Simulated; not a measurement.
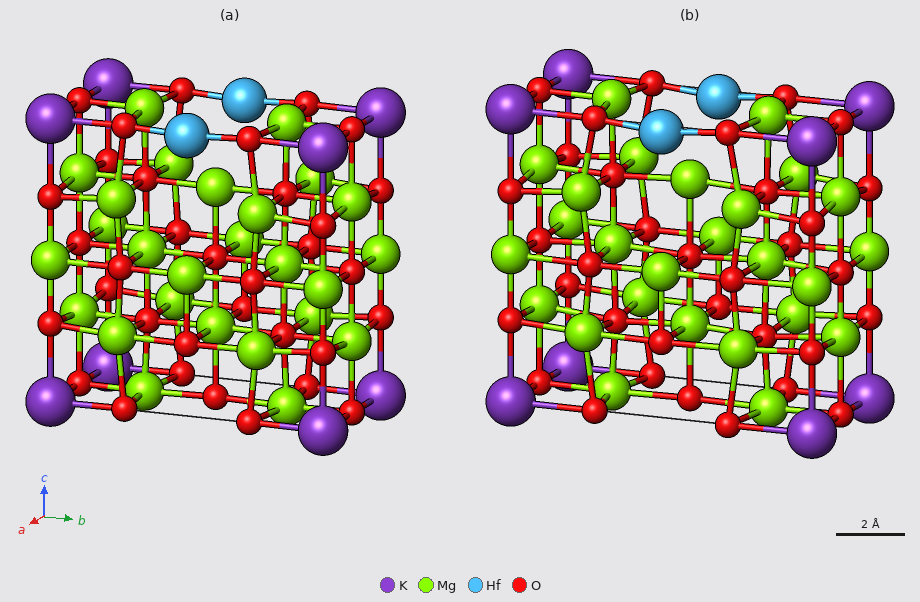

Left: crystalline KHfMg14O15 (set up in Pmm2) in its unrelaxed database cell. Right: the same structure after one change, at the same scale. Style: ball-and-stick. Shown: the cell of the calculation, slightly off an axis.

Method: DFT PBEsol, scalar-relativistic, plane waves, PAW. (plane-wave cutoff 420 eV; k-point mesh 8 × 4 × 4; occupations gaussian; smearing width 0.1 eV; no spin polarisation)

Which change leads from the left to the right?

The cell is strained by +10.5 % along b, +3.3 % along c, −0.2 % along a (volume +13.9 %) and atoms are displaced by up to 0.15 Å (root mean square over those that move 0.07 Å) relative to the cell: Hf 0.12 Å along −c. No relaxation follows.

What does the change do?

Near-neighbour distances before and after: K–O 2.368 → 2.695 Å, Mg–O 2.248 → 2.243 to 2.551 Å, Mg–O 2.188 → 2.391 to 2.460 Å, Mg–O 2.124 → 1.979 to 2.372 Å. The space group stays Pmm2 (No. 25). It costs 131 meV per atom. The pressure goes from −3.7 to −14.3 GPa. The principal stresses (compression positive) are −11.2 GPa along a, −13.1 GPa along c, −18.5 GPa along b. The largest force is 2.7 eV/Å, on the Hf atom, along +c. The forces point partly back along the displacements (cosine −0.63). Both are metals.

Of two timed runs behind this (PBEsol single point; inputs of 31 atoms), the shorter needed 4.1 min of wall time and the longer 4.6 min, on 4 threads of Arm Neoverse N1. Launch command: `dft run input.yaml --threads 4 --pin off --max-ram 7168MiB --backend cpu --events-out ev --progress --plain --runs-dir out`. The hosts were shared, and the program was a development build.
